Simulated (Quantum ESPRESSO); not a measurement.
# I (Fmmm) in Quantum ESPRESSO: tuning mixing beta

Aim: find the choice of mixing beta that runs I fastest, at LDA. This setting moves, with any that are tied to it; all else stays.

Program: Quantum ESPRESSO 7.5. These are calculated values, not measurements. Logs are shortened: lines on timing, memory, paths and dates and some standing lists are left out, and cuts for length are marked.

**1. The structure**

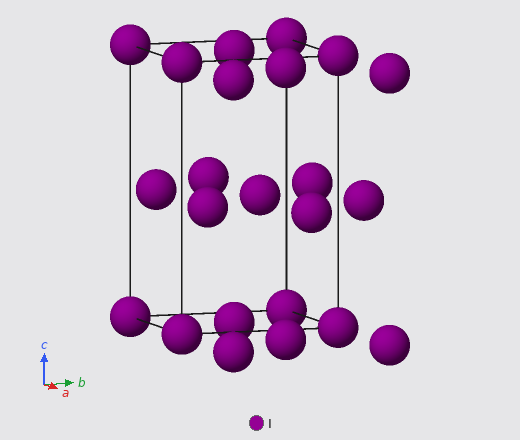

The structure, seen slightly off an axis (iodine purple).

**2. With mixing beta 0.05**

Input file pw.in:

```
&CONTROL
  calculation = 'scf'
  prefix = 'pwscf'
  outdir = './tmp'
  pseudo_dir = './pseudo'
  tprnfor = .true.
  tstress = .true.
  disk_io = 'nowf'
/
&SYSTEM
  ibrav = 0
  nat = 1
  ntyp = 1
  ecutwfc = 36
  ecutrho = 216
  nbnd = 9
  occupations = 'smearing'
  smearing = 'mv'
  degauss = 0.00734986
/
&ELECTRONS
  conv_thr = 2d-10
  electron_maxstep = 80
  mixing_beta = 0.05
/
ATOMIC_SPECIES
I    126.9045 I.LDA_PW-JTH.UPF
CELL_PARAMETERS angstrom
   0.0000000000    2.3656004428    3.9098401324
   2.1922454667    0.0000000000    3.9098401324
   2.1922454667    2.3656004428    0.0000000000
ATOMIC_POSITIONS crystal
I      0.0000000000    0.0000000000    0.0000000000
K_POINTS automatic
9 9 9 0 0 0
```

Potentials or basis: JTH 2.0 LDA.

Started as:

```bash
OMP_NUM_THREADS=1 mpirun -n 8 pw.x -nk 8 -in pw.in > pw.out
```

pw.out:

```text
This program is part of the open-source Quantum ESPRESSO suite
     for quantum simulation of materials; please cite
         "P. Giannozzi et al., J. Phys.:Condens. Matter 21 395502 (2009);
         "P. Giannozzi et al., J. Phys.:Condens. Matter 29 465901 (2017);
         "P. Giannozzi et al., J. Chem. Phys. 152 154105 (2020);
     in publications or presentations arising from this work. More details at

     file I.LDA_PW-JTH.UPF: wavefunction(s)  0S 0P renormalized
     Message from routine setup:
     using ibrav=0 with symmetry is DISCOURAGED, use correct ibrav instead

     K-points division:     npool     =       8
     Subspace diagonalization in iterative solution of the eigenvalue problem:
     a serial algorithm will be used

     G-vector sticks info
     --------------------
     sticks:   dense  smooth     PW     G-vecs:    dense   smooth      PW
     Sum         837     559    179                14661     8015    1451

     Using Slab Decomposition

     bravais-lattice index     =            0
     lattice parameter (alat)  =       8.6356  a.u.
     unit-cell volume          =     273.6631 (a.u.)^3
     number of atoms/cell      =            1
     number of atomic types    =            1
     number of electrons       =         7.00
     number of Kohn-Sham states=            9
     kinetic-energy cutoff     =      36.0000  Ry
     charge density cutoff     =     216.0000  Ry
     scf convergence threshold =      2.0E-10
     mixing beta               =       0.0500
     number of iterations used =            8  plain     mixing
     Exchange-correlation= SLA PW NOGX NOGC
                           (   1   4   0   0   0   0   0)

     celldm(1)=   8.635638  celldm(2)=   0.000000  celldm(3)=   0.000000
     celldm(4)=   0.000000  celldm(5)=   0.000000  celldm(6)=   0.000000

     crystal axes: (cart. coord. in units of alat)
               a(1) = (   0.000000   0.517661   0.855586 )
               a(2) = (   0.479726   0.000000   0.855586 )
               a(3) = (   0.479726   0.517661   0.000000 )

     reciprocal axes: (cart. coord. in units 2 pi/alat)
               b(1) = ( -1.042261  0.965882  0.584395 )
               b(2) = (  1.042261 -0.965882  0.584395 )
               b(3) = (  1.042261  0.965882 -0.584395 )

     PseudoPot. # 1 for I  read from file:
     I.LDA_PW-JTH.UPF
     Pseudo is Projector augmented-wave + core cor, Zval =  7.0
     Generated using ATOMPAW code
     Shape of augmentation charge: SINC**2
     Using radial grid of 1095 points,  4 beta functions with:
                l(1) =   0
                l(2) =   0
                l(3) =   1
                l(4) =   1
     Q(r) pseudized with 0 coefficients

     atomic species   valence    mass     pseudopotential
     I                 7.00   126.90450     I ( 1.00)

      8 Sym. Ops., with inversion, found

   Cartesian axes

     site n.     atom                  positions (alat units)
         1        I      tau(   1) = (   0.0000000   0.0000000   0.0000000  )

     number of k points=   125  Marzari-Vanderbilt smearing, width (Ry)=  0.0073

     Number of k-points >= 100: set verbosity='high' to print them.

     Dense  grid:    14661 G-vectors     FFT dimensions: (  45,  40,  30)

     Smooth grid:     8015 G-vectors     FFT dimensions: (  36,  36,  24)

     Initial potential from superposition of free atoms

     starting charge       6.9999, renormalised to       7.0000

     negative rho (up, down):  4.119E-03 0.000E+00
     Starting wfcs are    8 randomized atomic wfcs +    1 random wfcs
     Checking if some PAW data can be deallocated...

     Self-consistent Calculation

     iteration #  1     ecut=    36.00 Ry     beta= 0.05
     Davidson diagonalization with overlap
     ethr =  1.00E-02,  avg # of iterations =  6.9

     Threshold (ethr) on eigenvalues was too large:
     Diagonalizing with lowered threshold

     Davidson diagonalization with overlap
     ethr =  9.69E-05,  avg # of iterations =  3.7

     negative rho (up, down):  4.066E-03 0.000E+00

     total energy              =    -367.24896643 Ry
     estimated scf accuracy    <       0.00676637 Ry

     iteration #  2     ecut=    36.00 Ry     beta= 0.05
     Davidson diagonalization with overlap
     ethr =  9.67E-05,  avg # of iterations =  1.0
[... 87 lines left out ...]
     iteration # 12     ecut=    36.00 Ry     beta= 0.05
     Davidson diagonalization with overlap
     ethr =  1.41E-11,  avg # of iterations =  1.0

     negative rho (up, down):  3.267E-03 0.000E+00

     End of self-consistent calculation

     Number of k-points >= 100: set verbosity='high' to print the bands.

     the Fermi energy is     3.5767 ev

!    total energy              =    -367.24611346 Ry
     total all-electron energy =      -367.246113 Ry
     estimated scf accuracy    <          1.4E-10 Ry
     smearing contrib. (-TS)   =       0.00002596 Ry
     internal energy E=F+TS    =    -367.24613942 Ry

     The total energy is F=E-TS. E is the sum of the following terms:
     one-electron contribution =       2.03124010 Ry
     hartree contribution      =       2.37386429 Ry
     xc contribution           =      -7.35194189 Ry
     ewald contribution        =     -21.20306292 Ry
     one-center paw contrib.   =    -343.09623900 Ry

     convergence has been achieved in  12 iterations

     negative rho (up, down):  3.267E-03 0.000E+00

     Forces acting on atoms (cartesian axes, Ry/au):

     atom    1 type  1   force =     0.00000000    0.00000000    0.00000000

     Total force =     0.000000     Total SCF correction =     0.000000

     Computing stress (Cartesian axis) and pressure

     negative rho (up, down):  3.267E-03 0.000E+00
          total   stress  (Ry/bohr**3)                   (kbar)     P=      -23.46
  -0.00018862   0.00000000  -0.00000000          -27.75        0.00       -0.00
  -0.00000000  -0.00021416   0.00000000           -0.00      -31.50        0.00
  -0.00000000   0.00000000  -0.00007565           -0.00        0.00      -11.13

=------------------------------------------------------------------------------=
   JOB DONE.
=------------------------------------------------------------------------------=
```

Run time: 6.8 s. Hardware: 8 MPI ranks of Arm Neoverse N1, host not shared; peak memory 0.4 GiB.

Results:

```yaml
Free_energy: -4996.6379 eV
Pressure: -2.3 GPa
Band_gap_on_the_k_mesh: none (metal or under the smearing width)
```

**3. With mixing beta 0.1**

pw.in, as its differences from that of step 2:

```diff
@@ -23,3 +23,3 @@
   electron_maxstep = 80
-  mixing_beta = 0.05
+  mixing_beta = 0.1
 /
```

Potentials or basis: JTH 2.0 LDA.

Started as:

```bash
OMP_NUM_THREADS=1 mpirun -n 8 pw.x -nk 8 -in pw.in > pw.out
```

Wall time 6.5 s (8 MPI ranks of Arm Neoverse N1, host not shared); peak memory 0.4 GiB.

It converged, with:

```
Free energy            : -4996.6379 eV
Pressure               : -2.3 GPa
Band gap on the k mesh : none (metal or under the smearing width)
```

**4. With mixing beta 0.2**

pw.in, as its differences from that of step 3:

```diff
@@ -23,3 +23,3 @@
   electron_maxstep = 80
-  mixing_beta = 0.1
+  mixing_beta = 0.2
 /
```

Started as:

```bash
OMP_NUM_THREADS=1 mpirun -n 8 pw.x -nk 8 -in pw.in > pw.out
```

Run time: 5.8 s. Hardware: 8 MPI ranks of Arm Neoverse N1, host not shared; peak memory 0.4 GiB.

The run converged. Its results:

* Free energy: -4996.6379 eV
* Pressure: -2.3 GPa
* Band gap on the k mesh: none (metal or under the smearing width)

**5. With mixing beta 0.3**

pw.in, as its differences from that of step 4:

```diff
@@ -23,3 +23,3 @@
   electron_maxstep = 80
-  mixing_beta = 0.2
+  mixing_beta = 0.3
 /
```

Started as:

```bash
OMP_NUM_THREADS=1 mpirun -n 8 pw.x -nk 8 -in pw.in > pw.out
```

Run time: 5.4 s. Hardware: 8 MPI ranks of Arm Neoverse N1, host not shared; peak memory 0.4 GiB.

It converged, with:

| Quantity | Value |
| --- | --- |
| Free energy | -4996.6379 eV |
| Pressure | -2.3 GPa |
| Band gap on the k mesh | none (metal or under the smearing width) |

**6. With mixing beta 0.5**

pw.in, as its differences from that of step 5:

```diff
@@ -23,3 +23,3 @@
   electron_maxstep = 80
-  mixing_beta = 0.3
+  mixing_beta = 0.5
 /
```

Potentials or basis: JTH 2.0 LDA.

Started as:

```bash
OMP_NUM_THREADS=1 mpirun -n 8 pw.x -nk 8 -in pw.in > pw.out
```

Run time: 5.1 s. Hardware: 8 MPI ranks of Arm Neoverse N1, host not shared; peak memory 0.4 GiB.

It converged, with:

```yaml
Free_energy: -4996.6379 eV
Pressure: -2.3 GPa
Band_gap_on_the_k_mesh: none (metal or under the smearing width)
```

**7. With mixing beta 0.7**

pw.in, as its differences from that of step 6:

```diff
@@ -23,3 +23,3 @@
   electron_maxstep = 80
-  mixing_beta = 0.5
+  mixing_beta = 0.7
 /
```

Started as:

```bash
OMP_NUM_THREADS=1 mpirun -n 8 pw.x -nk 8 -in pw.in > pw.out
```

Run time: 4.8 s. Hardware: 8 MPI ranks of Arm Neoverse N1, host not shared; peak memory 0.4 GiB.

It converged, with:

```yaml
Free_energy: -4996.6379 eV
Pressure: -2.3 GPa
Band_gap_on_the_k_mesh: none (metal or under the smearing width)
```

**8. With mixing beta 0.9**

pw.in, as its differences from that of step 7:

```diff
@@ -23,3 +23,3 @@
   electron_maxstep = 80
-  mixing_beta = 0.7
+  mixing_beta = 0.9
 /
```

Started as:

```bash
OMP_NUM_THREADS=1 mpirun -n 8 pw.x -nk 8 -in pw.in > pw.out
```

Wall time 4.8 s (8 MPI ranks of Arm Neoverse N1, host not shared); peak memory 0.4 GiB.

It converged, with:

| Quantity | Value |
| --- | --- |
| Free energy | -4996.6379 eV |
| Pressure | -2.3 GPa |
| Band gap on the k mesh | none (metal or under the smearing width) |

**9. Result**

| mixing beta | energy less the last converged row (meV/atom) | SCF cycles | wall time (s) |
| --- | --- | --- | --- |
| 0.05 | 0.00 | 12 | 6.8 |
| 0.1 | 0.00 | 11 | 6.5 |
| 0.2 | 0.00 | 9 | 5.8 |
| 0.3 | 0.00 | 8 | 5.4 |
| 0.5 | 0.00 | 7 | 5.1 |
| 0.7 | 0.00 | 6 | 4.8 |
| 0.9 | 0.00 | 6 | 4.8 |

Fastest here: 0.9 (4.8 s), level within noise with 0.3, 0.5, 0.7; slowest of those that converged: 0.05 (6.8 s). These are single runs, one after another on one machine, so differences under about a fifth mean little.

Caveats: the cutoff is low for these files, which shifts pressure and relaxed volume; an odd number of electrons without spin polarisation forces a metal; a magnetic or distorted state may lie lower.
